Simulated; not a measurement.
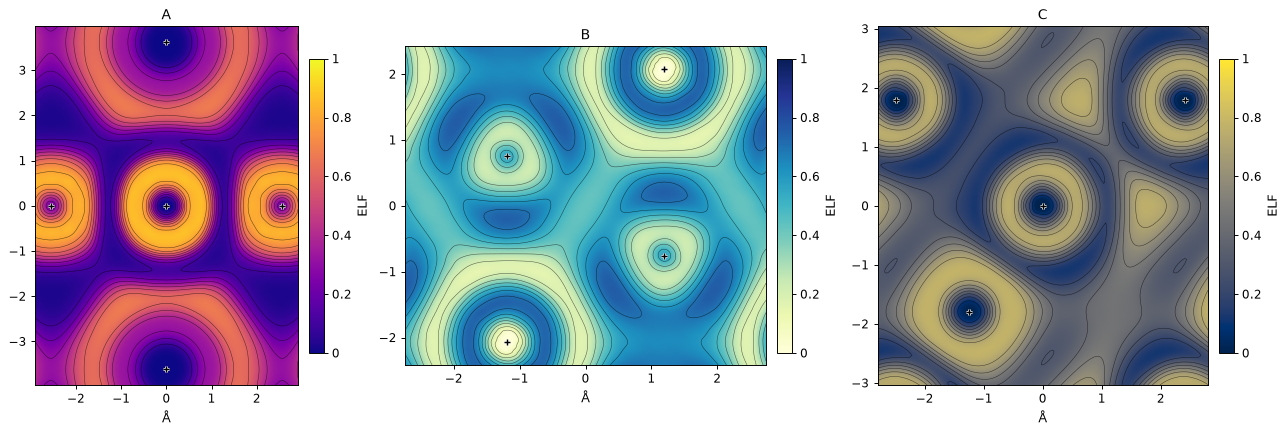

The ELF of 3 systems, each on a plane through atoms (crosses mark nuclei in the plane).

Computed with DFT, PBE, plane-wave PAW, default files, scalar-relativistic.

System 1: TaSi$_{2}$, the (001) plane of the conventional cell. Space group P6₄22; computed pressure about 5 GPa in this cell; computed without spin polarisation.

```
Ta Si
1.0
     4.78390    0.00000    0.00000
    -2.39195    4.14298    0.00000
     0.00000    0.00000    6.50430
Ta Si
3 6
Cartesian
  2.3920 0.0000 0.0000
  1.1960 2.0715 4.3362
  -1.1960 2.0715 2.1681
  0.0000 1.3151 0.0000
  3.6450 0.6575 4.3362
  1.2530 3.4854 2.1681
  2.3920 2.8279 0.0000
  -1.2531 3.4854 4.3362
  1.1389 0.6575 2.1681
```

System 2: Ta$_{2}$C, the (110) plane of the conventional cell. Space group P-3m1; computed pressure about 6 GPa in this cell.

```
Ta C
1.0
     3.10590    0.00000    0.00000
    -1.55295    2.68979    0.00000
     0.00000    0.00000    4.89694
Ta C
2 1
Cartesian
  0.0000 1.7932 1.2446
  1.5530 0.8966 3.6523
  0.0000 0.0000 0.0000
```

System 3: Sr$_{3}$SnO, the (11̄0) plane of the conventional cell. Space group Pm-3m.

### Which map belongs to which system?

Panel A is system 3, Sr$_{3}$SnO: the plane holds Sr, Sn and O. Sr–O (2.56 Å): the ELF is about 0.10 at the midpoint (no shared electron pair shows on this line). Panel B is system 1, TaSi$_{2}$: the plane holds Ta and Si. Ta–Si (2.73 Å): the ELF peaks at about 0.75 in the valence shell of Si, 0.9 Å from its nucleus, and is about 0.40 at the midpoint. Panel C is system 2, Ta$_{2}$C: the plane holds Ta and C. Ta–C (2.18 Å): the ELF peaks at about 0.75 in the valence shell of C, 0.7 Å from its nucleus, and is about 0.25 at the midpoint.

Run times: 3 timed runs behind this (inputs of 3 to 9 atoms) took 7.6 to 38 s of wall time each, on 1 to 4 threads of Intel Xeon Platinum 8259CL (Skylake/Cascade Lake) or Intel Xeon Platinum 8488C (Sapphire Rapids). Launch command of the longest: `dft run input.yaml --threads 1 --pin off --max-ram 3072MiB --backend cpu --events-out ev --progress --plain --runs-dir out`. The hosts were shared with other jobs. The program was a development build.
